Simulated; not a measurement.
System: rocksalt TaN, space group Fm-3m, 2 atoms in the primitive cell. The cell is scaled at fixed shape and fractional positions; at the middle volume, cubic a = 4.423 Å. Method: LDA, built-in PAW, no spin polarisation, no spin-orbit coupling, 10×10×10 k mesh, 420 eV cutoff, Fermi-Dirac smearing of 0.05 eV.

It is a metal. At 10.81 Å³/atom some levels near the Fermi level are X single above at +1.98 eV and L double above at +1.80 eV (named by k point, degeneracy and side).

How does each level move against the Fermi level from 10.16 Å³/atom to 11.46 Å³/atom?

X single above goes from +2.19 to +1.80 eV and L double above goes from +2.00 to +1.63 eV.

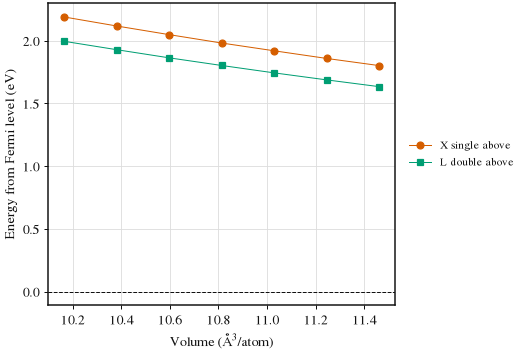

Levels at named k points against volume, from the Fermi level of each run. Each is named by its point, its degeneracy (spin aside) and its side of the Fermi level at the middle volume, where it is the nearest level on that side.

| volume | X single above (eV) | L double above (eV) |
| --- | --- | --- |
| 10.16 Å³/atom | 2.19 | 2.00 |
| 10.38 Å³/atom | 2.12 | 1.93 |
| 10.60 Å³/atom | 2.05 | 1.86 |
| 10.81 Å³/atom | 1.98 | 1.80 |
| 11.03 Å³/atom | 1.92 | 1.74 |
| 11.25 Å³/atom | 1.86 | 1.69 |
| 11.46 Å³/atom | 1.80 | 1.63 |

Spin-orbit coupling is left out, which matters for Ta. The PAW data sets were made with another functional. The usual form of TaN is the ε phase (P-62m). The Fermi level is that of this mesh and smearing. The pressure runs from 4 to −32 GPa along the series.

Wall times with 2 atoms in the input: LDA single point (6 runs), 0.91 to 1.2 s each; LDA band structure, 1.8 s. They ran on 2 threads of Arm Neoverse V1. Launch command: `dft run input.yaml --threads 2 --pin off --max-ram 5632MiB --backend cpu --events-out ev --progress --plain --runs-dir out`. Each time covers all that its run computed. The hosts were shared, and the program was a development build.
